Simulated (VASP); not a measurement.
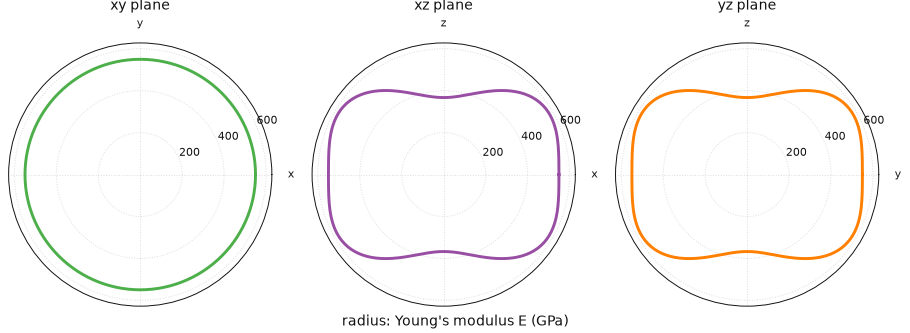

The figure shows the Young's modulus as a function of direction in the xy, xz and yz planes.

Computed with VASP 6.6.1: plane-wave DFT, no spin polarisation; elastic constants in Voigt order on the axes of the given cell. Level: PBEsol.

Q: For which of these solids was it computed?
A. Ge, Fd-3m (No. 227), 23.2 Å³/atom
B. BaTiO₃, P4mm (No. 99), 12.8 Å³/atom
C. NbB₂, P6/mmm (No. 191), 9.1 Å³/atom

A: C, NbB₂: E along x, y, z: 550, 550, 367 GPa. The others give: Ge, E along x, y, z: 87.4, 87.4, 87.4 GPa; BaTiO₃, E along x, y, z: 230, 230, 98.5 GPa.

For BaTiO₃, limits of the calculation: imaginary modes.

Cost: 3 timed runs behind this (inputs of 2 to 5 atoms) took 6 to 33 min of wall time each, on 1 to 4 MPI ranks of various Intel Xeon processors. The hosts were shared with other jobs.
